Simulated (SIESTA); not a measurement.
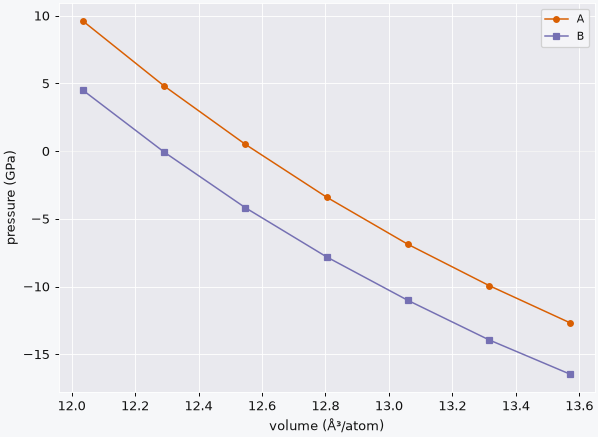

Plotted: pressure against volume, with one curve for each functional, for CoSi₂ (space group Fm-3m). The labels are replaced by letters. In alphabetical order the cases are: LDA; PBEsol.

Method: DFT in numerical atomic orbitals with pseudopotentials, collinear spins; energies at scaled volumes of the given cell, shape and fractions fixed, counted from the fit's minimum, third-order Birch-Murnaghan fit (SIESTA 5.4.2). All runs: collinear spin.

- occupations: Fermi–Dirac
- smearing width: 0.05 eV
- potentials: PseudoDojo 0.4 standard, converted to PSML, two zetas on semicore shells

### Which letter stands for which functional?

A: PBEsol; B: LDA.

Note: mulliken charges mean little with such far-reaching orbitals; short basis over semicore shells.

Run times: 15 of the runs behind this (SIESTA; inputs of 3 atoms) took 2.3 to 19 min of wall time each (median 2.7 min), on one thread of Arm Neoverse V2 or Intel Xeon 6975P-C (Granite Rapids). The hosts were shared, so the times are rough.
